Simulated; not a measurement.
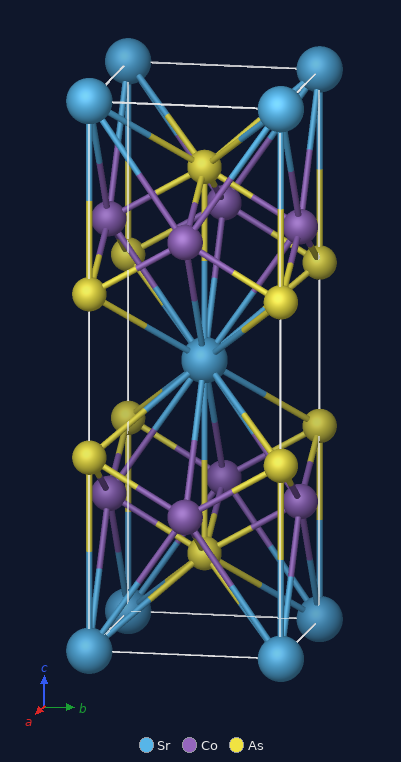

Drawn in the ball-and-stick manner and seen slightly off an axis. The lines enclose the conventional unit cell; boundary atoms appear with their images.

Bonds shown: As–Co up to 2.90 Å, As–Sr up to 4.08 Å, Co–Sr up to 3.78 Å (cut-off distances).

**Which compound is drawn?**

SrCo₂As₂. The cell holds 2 Sr, 4 Co, 4 As, counting shared atoms by their share.

**What kind of lattice is this?**

Body-centred tetragonal.

**Name the structure type.**

ThCr₂Si₂ type.

The structure comes from a structure listed in the Materials Project. Earlier steps of the study may have refined or changed the cell and positions. It was run through an electronic-structure code as a DFT input.

Timing: a run of the PBE single point behind this (5 atoms in its input) took 3.3 min of wall time on one thread of Arm Neoverse V1, with a peak memory of 1.1 GiB. The host was shared, and the program was a development build.
